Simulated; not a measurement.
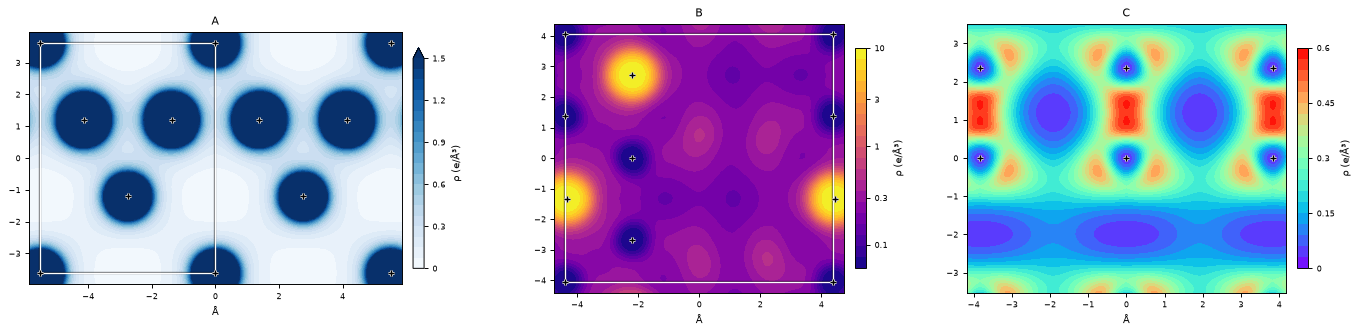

The valence electron density of 3 systems, each on a plane through atoms (crosses mark nuclei in the plane).

All numbers below come from DFT r2SCAN, scalar-relativistic, plane waves, PAW.

System 1: SnPt, the (110) plane of the conventional cell. Space group P6₃/mmc; changed on purpose from its base cell (volume × 1.03, shape and atoms relaxed); computed pressure about −4 GPa in this cell.

```xyz
4
Lattice="4.1837 0.0000 0.0000 -2.0919 3.6232 0.0000 0.0000 0.0000 5.5140" Properties=species:S:1:pos:R:3 pbc="T T T"
Sn    0.0000    2.4155    1.3785
Sn    2.0919    1.2077    4.1355
Pt    0.0000    0.0000    0.0000
Pt    0.0000    0.0000    2.7570
```

System 2: Si, the (100) plane of the conventional cell. Space group P6₃/mmc; a structure from a database of computed crystals, not necessarily the ambient phase.

```
Si
1.0
     3.83191    0.00000    0.00000
    -1.91595    3.31853    0.00000
     0.00000    0.00000    6.34182
Si
4
Cartesian
  0.0000 2.2124 0.4001
  1.9160 1.1062 3.5710
  0.0000 2.2124 2.7708
  1.9160 1.1062 5.9417
```

System 3: Al₂Ru, the (101) plane of the conventional cell. Space group C2; a structure from a database of computed crystals, not necessarily the ambient phase; changed on purpose from its base cell (atom 5 (Ru) moved -0.050 A along Cartesian [0 0 1]); not relaxed (largest force 0.8 eV/Å); computed without spin polarisation.

### Match each panel to its system.

Panel A is system 1, SnPt: the plane holds Sn and Pt. Pt–Pt (2.76 Å): the density is about 0.39 e/Å³ at the midpoint. Panel B is system 3, Al₂Ru: the plane holds Al and Ru. Al–Ru (2.53 Å): the density is about 0.41 e/Å³ at the midpoint. Panel C is system 2, Si: the plane holds Si. Si–Si (2.37 Å): ρ is about 0.57 e/Å³ halfway.

Wall times: r2SCAN fixed-volume relaxation (4 atoms), 3.2 min on one thread of Arm Neoverse V1; r2SCAN single point (2 runs, 4 to 6 atoms), 23 s to 6.5 min each on one thread of Arm Neoverse N1. Launch command: `dft run input.yaml --threads 1 --pin off --max-ram 2560MiB --backend cpu --events-out ev --progress --plain --runs-dir out`. The times give a sense of scale, and aren't a controlled comparison. The hosts were shared, so the times are rough. The program was a development build.
